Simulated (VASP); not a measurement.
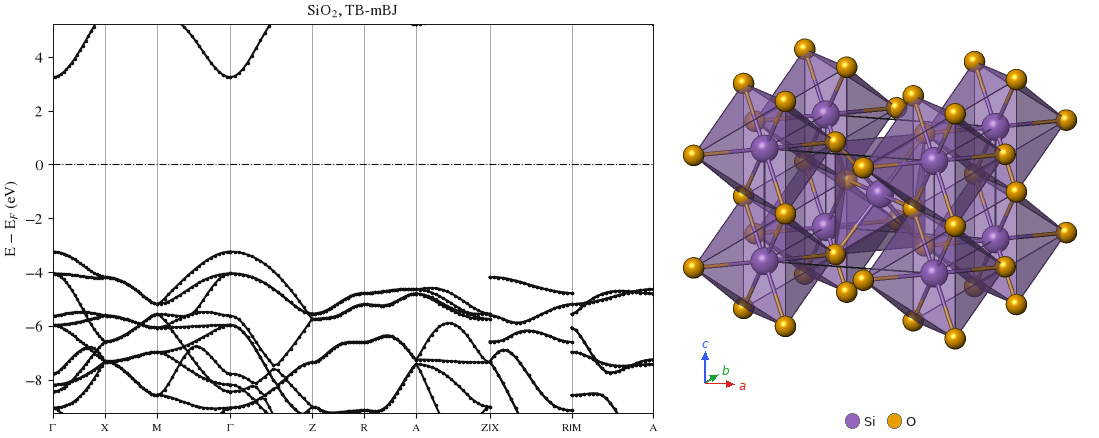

Band structure, beside the structure. Energies are counted from the Fermi level, put mid-gap where there is a gap.

Calculation on rutile-type SiO$_{2}$, space group P4_2/mnm (No. 136), 6 atoms in the cell; a = 4.233 Å, c = 2.693 Å (tetragonal axes).

Method: TB-mBJ, VASP PAW PBE potentials, release 64 (Si, O), no spin polarisation, no spin-orbit coupling, 6×6×10 k mesh, 520 eV cutoff (VASP 6.6.1).

Is there a gap? Give its size, its kind and where the band edges lie.

Answer. The material is gapped. The gap along this path is 6.49 eV and direct: both edges lie at Γ.

How many bands meet at the valence-band top?

Answer. The top valence level at Γ is a single band, not degenerate (spin aside).

The PAW data sets were made with another functional. This is a model potential built to give gaps, with no total energy. The usual form of SiO2 is α-quartz.

Run time: the TB-mBJ band structure behind this (6 atoms in its input) took 49 s on 2 MPI ranks of Intel Xeon 6975P-C (Granite Rapids). The command was `mpirun -np 2 vasp_std > vasp.out`. The host was shared, so the time is rough.
